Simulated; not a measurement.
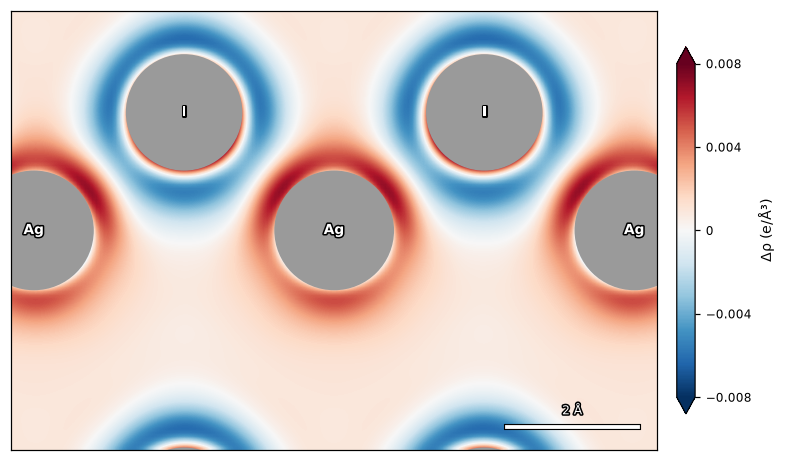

AgI: difference of two self-consistent densities at the same geometry, ρ(LDA) − ρ(PBE), on the (100) plane of the conventional cell. Grey discs cover the cores, where the PAW densities can't be compared. Cores are masked to 0.9 Å (Ag) and 0.9 Å (I).

Space group P4/nmm. Spin-orbit coupling, left out here, splits and shifts the levels of such heavy elements, by tenths of an eV up to several eV.

Both runs: unnamed code, scalar-relativistic, plane waves and PAW, same cutoff, k-points and PAW files (made with PBE).

```cif
data_structure
_symmetry_space_group_name_H-M 'P 1'
_symmetry_Int_Tables_number 1
_cell_length_a 4.5800
_cell_length_b 4.5800
_cell_length_c 6.0000
_cell_angle_alpha 90.000
_cell_angle_beta 90.000
_cell_angle_gamma 90.000
_cell_volume 125.86
loop_
_atom_site_label
_atom_site_type_symbol
_atom_site_fract_x
_atom_site_fract_y
_atom_site_fract_z
_atom_site_occupancy
Ag1 Ag 0.00000 0.00000 0.00000 1
Ag2 Ag 0.50000 0.50000 0.00000 1
I1 I 0.50000 0.00000 0.30000 1
I2 I 0.00000 0.50000 0.70000 1
```

Question: What differs between the two levels of theory?

Answer: Against PBE, and outside the masked cores, the largest gain, 0.007 e/Å³, lies 1.0 Å from a silver nucleus, and the largest loss, 0.006 e/Å³, lies 1.2 Å from an iodine nucleus. Bader charges are Ag +0.27 and I −0.27 e with PBE and Ag +0.22 and I −0.22 e with LDA. At this volume the pressure is 1 GPa with PBE and −4 GPa with LDA. The gap on the mesh is 1.31 eV with PBE and 1.07 eV with LDA.

Run times: 30 s (LDA) and 32 s (base cell), on 1 thread of Intel(R) Xeon(R) Platinum 8375C CPU @ 2.90GHz (Ice Lake) (shared host).
